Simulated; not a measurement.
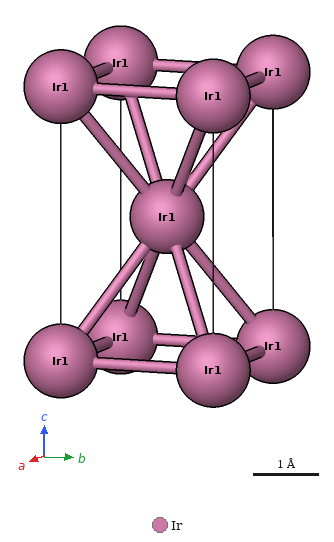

Figure 1. The input geometry of run A (ball-and-stick view of the cell 2 times as large as that of the calculation, set on its symmetry axes, seen slightly off an axis; atoms are numbered from 1 in the order of the input).

**Mending a single-point calculation on Ir**

System: Ir (1 atom in the cell).
Method of run A: DFT, PBE, plane waves, PAW.

The structure derives from an entry of the Crystallography Open Database. Text and figures count atoms from 1; the logs count them from 0 in places.

### Input, run A
```yaml
crystal:
  lattice:
    - [0.0, 1.8065068646, 2.1678082376]
    - [1.8065068646, 0.0, 2.1678082376]
    - [1.8065068646, 1.8065068646, 0.0]
  atoms:
    - { symbol: Ir, position: [0.0, 0.0, 0.0] }
basis:
  ecutwfc: 420
kpoints:
  mp_grid: { grid: [24, 24, 24] }
hamiltonian:
  xc: pbe
scf:
  occupations: { method: gaussian, width: 0.15 }
  max_iter: 80
output:
  forces: true
  eigenvalues: true
  stress: true
magnetization:
  spin_polarized: [1, 2]
```

Launched with:
```bash
dft run input.yaml --threads 1 --pin off --max-ram 1228MiB --backend cpu --events-out ev --progress --plain --runs-dir out
```

Hardware: 1 CPU thread, shared host.

### Output (run A)
```
Error: YAML parse error: error: line 22 column 19: expected string scalar
  --> <input>:22:19
   |
20 |   stress: true
21 | magnetization:
22 |   spin_polarized: [1, 2]
   |                   ^ expected string scalar
```

Question: What went wrong, and how is the input to be mended?

Answer: The input was spoiled on purpose: a value of the wrong type (`magnetization.spin_polarized`). The program refused the input: “YAML parse error: error: line 22 column 19: expected string scalar --> <input>:22:19 | 20 | stress: true 21 | magnetization: 22 | spin_polarized: [1, 2] | ^ expected string scalar”

A run of the same system that converges differs from this input as follows (lines with − go, lines with + come):
```diff
-  max_iter: 80
-magnetization:
-  spin_polarized: [1, 2]
```

### Output, shortened to warnings, some set-up lines, iterations and results (run B)
```
Basis set: ecut = 420 eV, 291 PW (Γ), exchange–correlation on 40×40×36 points (8 copies of the dense FFT grid, shifted against one another)
Symmetry: 16 space group operations
k-points: 1063 of 13824
Initial density: superposition of atomic densities (neutral atoms: chi_scale 0, normalization atom), corrected by the library's trained network
[...]
SCF iter   1: F=—  HF=-11934.936480 eV  |F-HF|=—  |Δ(HF+E_count)|=         —  Δρ=6.02e-3  dr2=1.44e-3  ethr=1.77e-3  ⟨swp⟩=5.0  Hψ=66736  notcnv=0
SCF iter   2: F=—  HF=-11934.936668 eV  |F-HF|=—  |Δ(HF+E_count)|=   1.88e-4  Δρ=2.45e-3  dr2=1.59e-4  ethr=8.50e-6  ⟨swp⟩=2.5  Hψ=28402  notcnv=0
SCF iter   3: F=—  HF=-11934.936883 eV  |F-HF|=—  |Δ(HF+E_count)|=   2.15e-4  Δρ=6.26e-4  dr2=9.58e-6  ethr=9.36e-7  ⟨swp⟩=2.3  Hψ=19986  notcnv=0
SCF iter   4: F=—  HF=-11934.936901 eV  |F-HF|=—  |Δ(HF+E_count)|=   1.87e-5  Δρ=4.02e-5  dr2=4.51e-8  ethr=5.63e-8  ⟨swp⟩=2.2  Hψ=18675  notcnv=0
SCF iter   5: F=-11934.936901 eV  HF=-11934.936901 eV  |F-HF|=4.32e-9  |Δ(HF+E_count)|=   6.46e-8  Δρ=7.12e-6  dr2=6.00e-9  ethr=2.66e-10  ⟨swp⟩=2.1  Hψ=21055  notcnv=0
SCF iter   6: F=-11934.936901 eV  HF=-11934.936901 eV  |F-HF|=4.55e-11  |Δ(HF+E_count)|=   1.77e-9  Δρ=1.53e-6  dr2=1.22e-10  ethr=3.53e-11  ⟨swp⟩=2.4  Hψ=43703  notcnv=0
SCF 1 converged in 6 iterations: F = -11934.936901 eV  dr2 = 1.22e-10
SCF converged after 6 iterations
Free energy (F): -11934.936901 eV
Harris-Foulkes:  -11934.936901 eV  (|F-HF|=4.55e-11)
Internal energy: -11934.923860 eV  (E = F + TS)
E sigma→0 (E₀):  -11934.930381 eV
Entropy (-TS):   -0.013041 eV (-13.041 meV/atom)
Fermi energy:    25.784737 eV
--- Per-component energies (eV) ---
  E_band       = -81.745451
  E_kinetic    = 624.612754
  E_local      = -1071.075624  (includes V_loc(G=0)·N_el)
  E_nonlocal   = 73.106518
  E_hartree    = 412.251161
  E_xc         = -268.376398
  E_vxc        = -300.648640  (∫ρ·V_xc dr)
  E_paw        = -9223.693123  (= ΣΔE_a)
  E_vpaw       = -232.243201  (= ΣTr[D̂ρ^β])
  E_aug_tail   = 0.000069  (compensation charges beyond the density's cutoff)
  E_ewald      = -2481.749219
  E_smearing   = -0.013041  (= −TS)
  E_closure    = 0.000000  (closes the sum)
  Σ components = -11934.936901   (vs F -11934.936901, Δ=0.00e0)
--- Forces (eV/Å), atoms counted from 1 ---
  atom   1  Ir    -0.00000000     0.00000000     0.00000000
  max |Σ_I F_I| component: 2.47e-32 eV/Å
--- Stress (GPa, compression-positive) ---
       39.224516       0.000000       0.000000
        0.000000      39.224516       0.000000
        0.000000       0.000000     -24.479806
  P = ⅓ Tr σ = 17.9897 GPa (179.897 kbar)
```

### The two runs side by side

| quantity | run A | run B |
| --- | --- | --- |
| outcome | refused | converged |
| free energy per atom (eV) | – | −11934.9369 |
| gap on the mesh (eV) | – | 0.00 |
| pressure (GPa) | – | 17.99 |
| volume per atom (Å³) | – | 14.15 |
| largest force (eV/Å) | – | 0.000 |
| SCF iterations | – | 6 |
| irreducible k-points | – | 1063 |
| plane waves at Γ | – | 291 |

Notes on run B: Spin–orbit coupling is left out, which matters for Ir.
